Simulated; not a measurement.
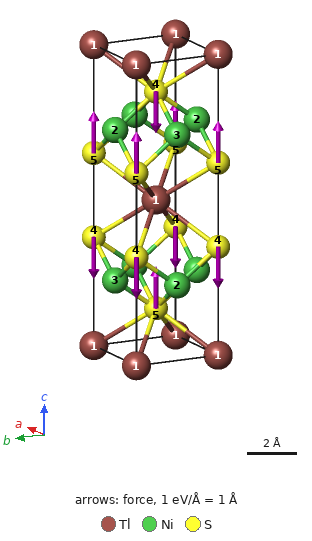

Starting geometry of a crystal of TlNi$_{2}$S$_{2}$ (set up in I4/mmm) (coarse preliminary run) with the computed forces as purple arrows. A ball-and-stick model of the conventional cell (2 times the calculation's cell), seen from a free direction. Lengths and directions refer to the drawn axes.

The calculation used an electronic-structure code, DFT PBE+D3(BJ), scalar-relativistic, plane waves, PAW.

Input
```yaml
crystal:
  lattice:
    - [-1.896, 1.896, 6.385]
    - [1.896, -1.896, 6.385]
    - [1.896, 1.896, -6.385]
  atoms:
    - { symbol: Tl, position: [0.0, 0.0, 0.0] }
    - { symbol: Ni, position: [0.75, 0.25, 0.5] }
    - { symbol: Ni, position: [0.25, 0.75, 0.5] }
    - { symbol: S, position: [0.36, 0.36, 0.0] }
    - { symbol: S, position: [0.64, 0.64, 0.0] }
basis:
  ecutwfc: 420
kpoints:
  mp_grid: { grid: [8, 8, 8] }
hamiltonian:
  xc: pbe
  dispersion: d3bj
scf:
  occupations: { method: gaussian, width: 0.1 }
output:
  forces: true
  stress: true
  eigenvalues: true
relax:
  adjacent_minimum: "off"
  f_tol: 0.05
  max_steps: 70
  cell: { stress_tol: 0.5 }
```

Command:
```bash
dft run input.yaml --threads 2 --pin off --max-ram 5120MiB --backend cpu --events-out ev --progress --plain --runs-dir out
```

**What follows when this structure is relaxed?**

It isn't relaxed: the largest force vector, on S atoms, is 1.78 eV/Å. The atoms end up moving mostly along the starting forces (cosine between the two patterns 1.00). After 4 accepted moves (5 points after the start) the energy has fallen by 82.0 meV per atom. The largest force component goes from 1.8 to 0.029 eV/Å. Pressure: −7.50 GPa at the start and −0.01 GPa at the end. At 1 point the geometry stayed and the basis and grid were re-selected for the new cell (energy shift of 0.2 meV per atom at most each time). The largest moves relative to the cell, 0.16 Å, are those of S4 and S5. S4 goes along −c. Tl and Ni stay in place. The drawn cell changes as follows: a = b 3.792 → 3.743 Å (−1.3 %), c 12.770 → 12.619 Å (−1.2 %); the volume changes by −3.7 %. Some distances before and after: Ni2–S4 2.360 → 2.236 Å, Tl1–S4 3.223 → 3.276 Å. Bond angles that change, for instance: S4–Ni2–S4 106.9° → 113.6°, Ni2–S5–Ni2 106.9° → 113.6°, S4–Ni2–S5 110.8° → 107.4°. The space group stays I4/mmm (No. 139). Cost: 31 s on 2 threads of Arm Neoverse V2 (shared host), peak memory 0.48 GiB.
